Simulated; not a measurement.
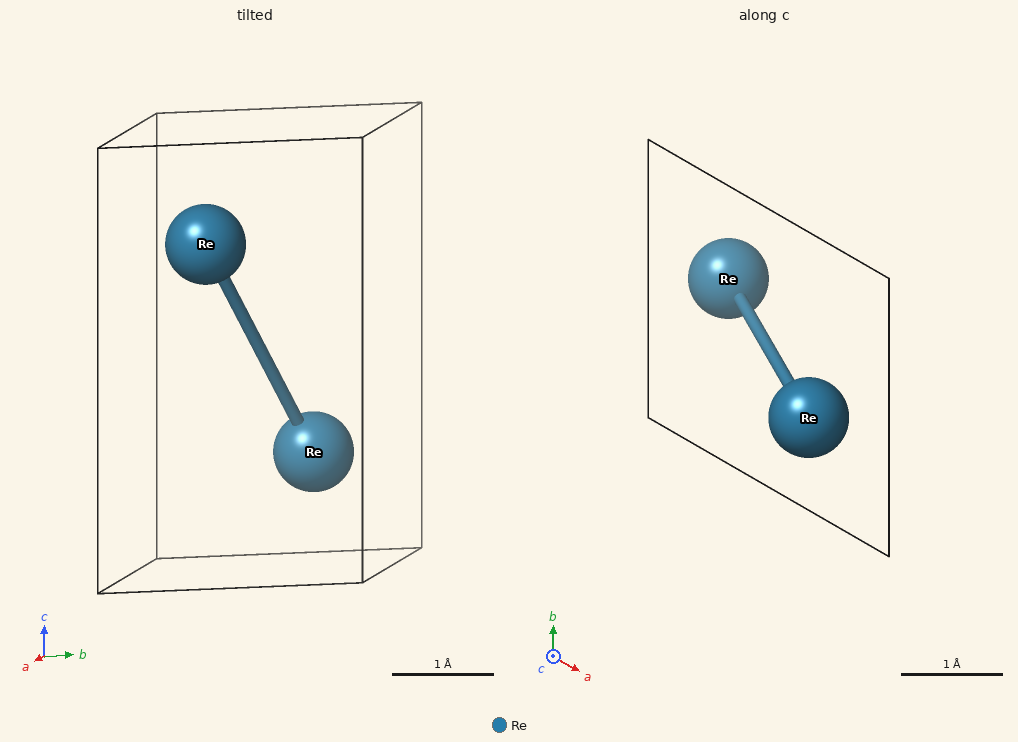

Re, hexagonal close-packed (Mg type), space group P6₃/mmc (No. 194), a = 2.761 Å, b = 2.761 Å, c = 4.458 Å, α = 90.00°, β = 90.00°, γ = 120.00°. The crystal in a ball-and-stick representation, seen slightly off an axis and along the c axis. The box is the conventional unit cell; atoms on or close to its faces, edges and corners are drawn wherever they repeat. This one geometry was run with six functionals. The cell is a structure as deposited in the Crystallography Open Database.

Alike in all runs: unnamed code; potentials built-in PAW; cutoff 420 eV; k mesh 6 × 6 × 4 on the run's cell of 2 atoms; occupations fermi-dirac, width 0.05 eV; no spin polarisation; no spin-orbit coupling. All runs are metallic.

| level | pressure (GPa) |
| --- | --- |
| revPBE | 9.3 |
| PBEsol | -3.7 |
| RPBE | 10.4 |
| LDA | -9.4 |
| PBE | 6.5 |
| BLYP | ? |

**What does BLYP give?**

Pressure 20.5 GPa. That is the highest pressure of all.

**Order the levels by the equilibrium volume that these pressures point to, smallest first.**

LDA (-9.4 GPa), PBEsol (-3.7 GPa), PBE (6.5 GPa), revPBE (9.3 GPa), RPBE (10.4 GPa), BLYP (20.5 GPa). A higher pressure at one volume points to a larger equilibrium volume, as long as the bulk moduli are alike; rows a few tenths of a GPa apart can't be told apart.

Caveat: the k mesh is coarse (spacing up to 0.44 Å⁻¹), so the values aren't converged; spin-orbit coupling is left out, which matters for Re, if less for volumes and forces than for levels.

Wall-clock times with 2 atoms in the input: PBE band structure, 0.69 s; PBEsol band structure, 0.73 s; RPBE band structure, 0.76 s; BLYP band structure, 0.77 s; LDA band structure, 0.94 s; revPBE band structure, 0.96 s. They ran on 2 threads of Intel Xeon 6975P-C (Granite Rapids). The times give a sense of scale, and aren't a controlled comparison. The hosts were shared, and the program was a development build.
